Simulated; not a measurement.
System: zincblende InP, space group F-43m, 2 atoms in the primitive cell.

```cif
data_structure
_symmetry_space_group_name_H-M 'F-43m'
_symmetry_Int_Tables_number 216
_cell_length_a 5.8610
_cell_length_b 5.8610
_cell_length_c 5.8610
_cell_angle_alpha 90.000
_cell_angle_beta 90.000
_cell_angle_gamma 90.000
_cell_volume 201.33
loop_
_atom_site_label
_atom_site_type_symbol
_atom_site_symmetry_multiplicity
_atom_site_Wyckoff_symbol
_atom_site_fract_x
_atom_site_fract_y
_atom_site_fract_z
_atom_site_occupancy
In1 In 4 a 0.00000 0.00000 0.00000 1
P1 P 4 c 0.25000 0.25000 0.25000 1
```

Level of theory: revPBE, built-in PAW, spin-orbit coupling, no magnetisation, 8×8×8 k mesh in the self-consistent step, 420 eV cutoff, Gaussian smearing of 0.05 eV.

What will the density of states look like?

There is a gap; over the k points computed it is 0.79 eV. Within the window shown, the tallest peak of the filled states lies 5.5 eV under the valence-band top, at about 3.6 states per eV and cell.

The density of states comes from the program's own step for it, whose mesh and broadening can differ from those of the self-consistent step. The PAW data sets were made with another functional. LDA, GGA and most meta-GGA functionals understate gaps. The cell is at 5 GPa in this functional.

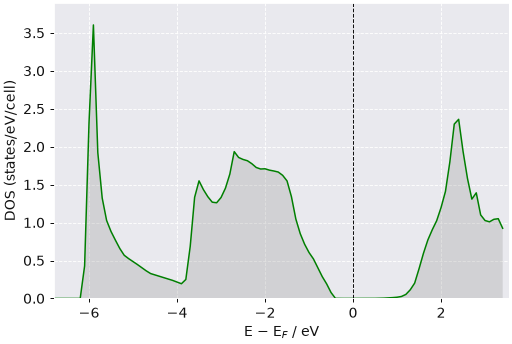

Density of states. Energies are counted from the Fermi level.

Time and hardware: the run behind this (2 atoms in its input) needed 18 s (wall time) on one thread of Arm Neoverse V1. Launch command: `dft run input.yaml --threads 1 --pin off --max-ram 2560MiB --backend cpu --events-out ev --progress --plain --runs-dir out`. The host was shared, and the program was a development build.
